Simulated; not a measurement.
**Energy of GaN along a strain of the cell**

System: GaN (2 atoms in the cell).
Method: DFT r2SCAN, scalar-relativistic, plane waves, PAW, no spin polarisation.

The 5 runs differ only in the geometry, by a strain of the cell at fixed fractional positions. Against run 3, the strain is εxx = η and εyy = η. The structure derives from a Materials Project entry.

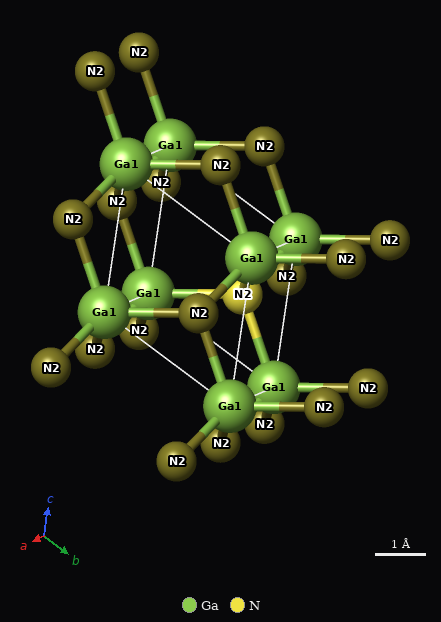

Figure 1. The structure of run 3 (ball-and-stick view of the reduced cell, seen slightly off an axis; neighbours outside the cell are drawn fainter; atoms are numbered from 1 in the order of the input).

**Input of run 3**
```yaml
crystal:
  lattice:
    - [0.0, 2.2535006075, 2.3098381227]
    - [2.2535006075, 0.0, 2.3098381227]
    - [2.2535006075, 2.2535006075, 0.0]
  atoms:
    - { symbol: Ga, position: [0.0, 0.0, 0.0] }
    - { symbol: "N", position: [0.75, 0.75, 0.75] }
basis:
  ecutwfc: 500
kpoints:
  mp_grid: { grid: [10, 10, 10] }
hamiltonian:
  xc: r2scan
scf:
  occupations: { method: gaussian, width: 0.05 }
output:
  forces: true
  stress: true
  eigenvalues: true
```

Lattice vectors (Å) and fractional positions of run 3:
```
   0.000000    2.253501    2.309838
   2.253501    0.000000    2.309838
   2.253501    2.253501    0.000000
Ga  0.000000  0.000000  0.000000
N   0.750000  0.750000  0.750000
```

Run 2 differs from it as follows:
```diff
-    - [0.0, 2.2535006075, 2.3098381227]
-    - [2.2535006075, 0.0, 2.3098381227]
-    - [2.2535006075, 2.2535006075, 0.0]
+    - [0.0, 2.1971630923, 2.3098381227]
+    - [2.1971630923, 0.0, 2.3098381227]
+    - [2.1971630923, 2.1971630923, 0.0]
```

**Results, with one run withheld**

```tsv
run	strain parameter η (%)	free energy per atom, from the lowest run given (meV)	pressure (GPa)	gap on the mesh (eV)
1	−5.0000	47.54	15.94	2.49
2	−2.5000	?	?	?
3	0.0000	0.00	−5.70	1.92
4	2.5000	33.59	−13.23	1.63
5	5.0000	97.51	−19.08	1.24
```

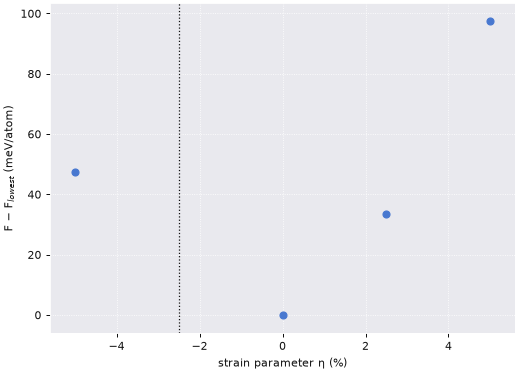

Figure 2. Free energy per atom of the runs given; the dotted line marks run 2.

Fit the runs given and predict run 2.

A quadratic polynomial in the coordinate, fitted to the 4 runs given, misses them by at most 1.73 meV per atom. With x = η − 0.6250, it reads F = 5.5878 + 8.6556 x + 2.8579 x² (meV per atom). At run 2 it gives 6.45 meV per atom, and the run itself gives 2.46. The fit has its minimum at η = −0.8893 %. So low a polynomial doesn't follow these energies more closely. The gap on the mesh goes, without turning, from 2.49 eV in run 1 to 1.24 eV in run 5; run 2 has 2.21 eV. These are gaps of this functional on this mesh, which can miss the band edges; they aren't the measured gap.

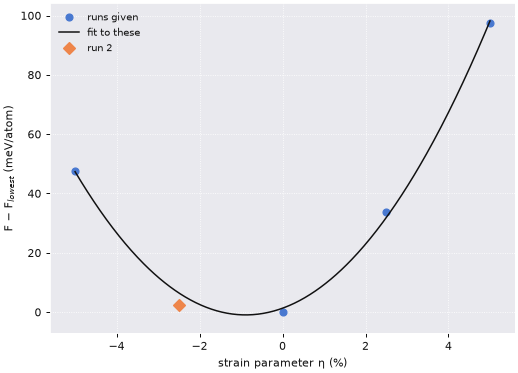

Figure 3. The fit and the withheld run.

**Output, shortened to warnings, some set-up lines, iterations and results (run 2)**
```
Basis set: ecut = 500 eV, 553 PW (Γ), exchange–correlation on 96×96×96 points (64 copies of the dense FFT grid, shifted against one another)
Symmetry: 8 space group operations
k-points: 102 of 1000 (time reversal used)
Initial density: superposition of atomic densities (neutral atoms: chi_scale 0, normalization atom), corrected by the library's trained network
[...]
SCF iter   1: F=—  HF=-4176.317615 eV  |F-HF|=—  |Δ(HF+E_count)|=         —  Δρ=1.26e-2  dr2=1.37e-2  dr2_τ=1.01e-1  ethr=1.77e-3  ⟨swp⟩=4.8  Hψ=6761  notcnv=0
SCF iter   2: F=—  HF=-4176.350993 eV  |F-HF|=—  |Δ(HF+E_count)|=   3.34e-2  Δρ=4.61e-3  dr2=2.95e-3  dr2_τ=1.08e-4  ethr=7.59e-5  ⟨swp⟩=2.0  Hψ=3468  notcnv=0
SCF iter   3: F=—  HF=-4176.351060 eV  |F-HF|=—  |Δ(HF+E_count)|=   6.74e-5  Δρ=3.20e-3  dr2=7.35e-4  dr2_τ=6.19e-5  ethr=1.64e-5  ⟨swp⟩=2.0  Hψ=2515  notcnv=0
SCF iter   4: F=—  HF=-4176.351156 eV  |F-HF|=—  |Δ(HF+E_count)|=   9.56e-5  Δρ=7.41e-4  dr2=9.25e-5  dr2_τ=2.97e-5  ethr=4.08e-6  ⟨swp⟩=3.0  Hψ=2251  notcnv=0
SCF iter   5: F=—  HF=-4176.351148 eV  |F-HF|=—  |Δ(HF+E_count)|=   8.15e-6  Δρ=1.42e-4  dr2=4.31e-6  dr2_τ=2.46e-7  ethr=5.14e-7  ⟨swp⟩=2.1  Hψ=1754  notcnv=0
SCF iter   6: F=—  HF=-4176.351147 eV  |F-HF|=—  |Δ(HF+E_count)|=   7.26e-7  Δρ=9.83e-5  dr2=2.06e-6  dr2_τ=1.18e-7  ethr=2.39e-8  ⟨swp⟩=2.0  Hψ=2095  notcnv=0
SCF iter   7: F=—  HF=-4176.351147 eV  |F-HF|=—  |Δ(HF+E_count)|=   2.78e-7  Δρ=4.83e-5  dr2=5.02e-7  dr2_τ=5.48e-9  ethr=1.15e-8  ⟨swp⟩=1.0  Hψ=1326  notcnv=0
SCF iter   8: F=-4176.351147 eV  HF=-4176.351147 eV  |F-HF|=1.45e-8  |Δ(HF+E_count)|=   9.23e-8  Δρ=1.02e-5  dr2=2.33e-8  dr2_τ=1.90e-10  ethr=5.56e-10  ⟨swp⟩=3.0  Hψ=4678  …
SCF 1 converged in 8 iterations: F = -4176.351147 eV  dr2 = 2.33e-8
SCF converged after 8 iterations
Free energy (F): -4176.351147 eV
Harris-Foulkes:  -4176.351147 eV  (|F-HF|=1.45e-8)
Internal energy: -4176.351147 eV  (E = F + TS)
E sigma→0 (E₀):  -4176.351147 eV
Fermi energy:    10.964165 eV
--- Per-component energies (eV) ---
  E_band       = -10.138523
  E_kinetic    = 247.908820
  E_local      = -1932.003013  (includes V_loc(G=0)·N_el)
  E_nonlocal   = 476.434835
  E_hartree    = 892.859751
  E_xc         = -122.085520
  E_vxc        = -144.070428  (∫ρ·V_xc dr)
  E_paw        = -2137.155212  (= ΣΔE_a)
  E_vpaw       = -451.990758  (= ΣTr[D̂ρ^β])
  E_aug_tail   = -0.000024  (compensation charges beyond the density's cutoff)
  E_vtau       = 7.864413  (kinetic-family band-sum trace: ∫τ·v_τ [+ j·A + Jᵃ·Aᵃ] dr)
  E_ewald      = -1601.628149
  E_core_change = -0.682634  (= ΣΔE_core)
  E_smearing   = -0.000000  (= −TS)
  E_closure    = -0.000000  (closes the sum)
  Σ components = -4176.351147   (vs F -4176.351147, Δ=0.00e0)
--- Forces (eV/Å), atoms counted from 1 ---
  atom   1  Ga    -0.00000000     0.00000000     0.00000000
  atom   2  N      0.00000000     0.00000000     0.00000000
  max |Σ_I F_I| component: 5.55e-17 eV/Å
--- Stress (GPa, compression-positive) ---
        6.333633       0.000000      -0.000000
       -0.000000       6.333633       0.000000
        0.000000       0.000000      -1.012864
  P = ⅓ Tr σ = 3.8848 GPa (38.848 kbar)
```

Timing: 5 timed runs behind this (r2SCAN single point; inputs of 2 atoms) took 2 to 3.9 s of wall time each (median 3.5 s), on one thread (processor not recorded). The program was a development build.
